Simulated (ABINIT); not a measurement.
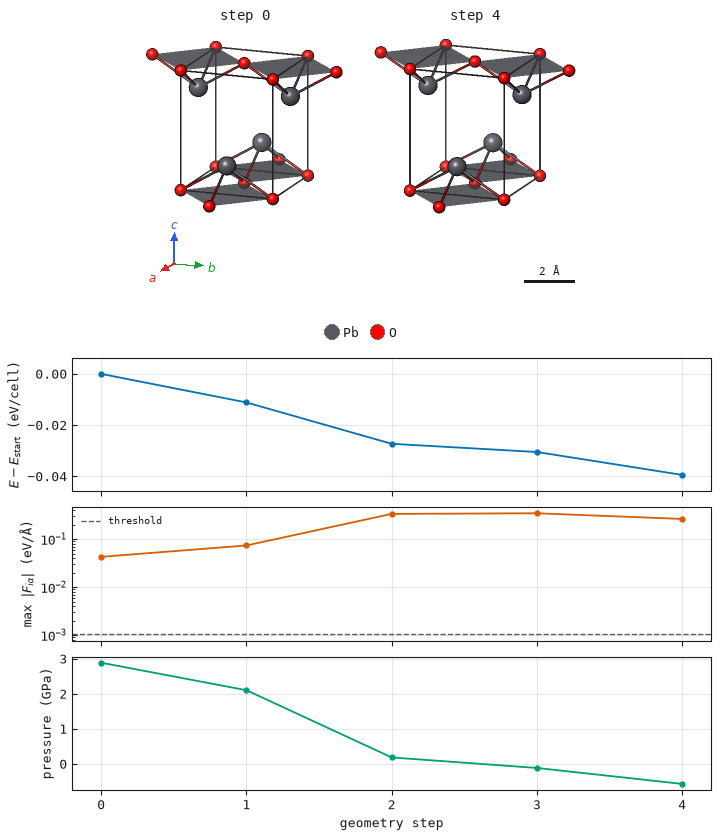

First and last geometry of a relaxation of solid PbO (set up in P4/nmm), with the history of the run. A polyhedral model of the cell of the calculation, seen slightly off an axis.

The run lets cell and atoms move.

Theory: ABINIT 10.8.3, Kohn-Sham DFT of a periodic cell, PBE, spin-orbit coupling, JTH PAW PBE v2.0.

Input file:
```
# Pseudopotentials
pp_dirpath "./"
pseudos "Pb.GGA_PBE-JTH.xml, O.GGA_PBE-JTH.xml"

# Structure
acell 3*1.0
rprim
     7.5400072373     0.0000000000     0.0000000000
     0.0000000000     7.5400072373     0.0000000000
     0.0000000000     0.0000000000     9.4675278844
ntypat 2
znucl 82 8
natom 4
typat 1 1 2 2
chkprim 0
chksymtnons 0
tolsym 1.0e-6
xred
            1/2            0.0   0.7600000000
            0.0            1/2   0.2400000000
            1/2            1/2            0.0
            0.0            0.0            0.0

# Plane-wave basis
ecut 23.0
pawecutdg 45.0
pawxcdev 0
ecutsm 0.5

# k points
kptopt 4
ngkpt 5 5 4
nshiftk 1
shiftk 0.0 0.0 0.0

# Exchange and correlation
ixc 11

# Bands and occupations
nband 48
occopt 3
tsmear 0.00183747

# Spin
nspinor 2
nspden 1
pawspnorb 1

# SCF cycle
nstep 80
tolvrs 1.0e-10

# Output
iomode 3
prteig 0
prtebands 0
prtwf 0
prtden 0

# Relaxation
ionmov 2
optcell 2
ntime 50
tolmxf 2.0e-5
dilatmx 1.08
```

Launched with:
```bash
abinit run.abi > log 2>&1
```

Did the run converge, and what did it change?

Answer. The run was cut off at its time limit before the relaxation converged, so the last structure is only a point on the way. The largest moves relative to the cell, 0.028 Å, are those of Pb atoms. O stays in place. Cell: a = b 3.990 → 4.078 Å (+2.2 %), c 5.010 → 5.096 Å (+1.7 %). Volume +6.3 %. Near-neighbour distances that change, for instance: O–Pb 2.329 → 2.364 Å. The space group stays P4/nmm (No. 129). After 4 geometry steps the energy has fallen by 39.4 meV per cell of the calculation. The largest force component goes from 0.043 to 0.26 eV/Å. The pressure goes from 2.89 to −0.57 GPa.

```csv
step,"E − E(0), meV/atom","largest force component, eV/Å","pressure, GPa","volume, Å³/atom"
0,0.00,0.0428,2.89,19.940
1,-2.79,0.0739,2.10,20.117
2,-6.82,0.3369,0.19,20.644
3,-7.62,0.3473,-0.11,20.786
4,-9.86,0.2645,-0.57,21.192
```

Limits of the set-up: without a dispersion correction the spacing of layers or molecules that only dispersion holds together is unreliable.

The PBE cell relaxation with spin-orbit coupling behind this (4 atoms in its input) was stopped at its time limit after 25 min of wall time on one thread of Intel Xeon 6975P-C (Granite Rapids). The host was shared, so the time is rough.
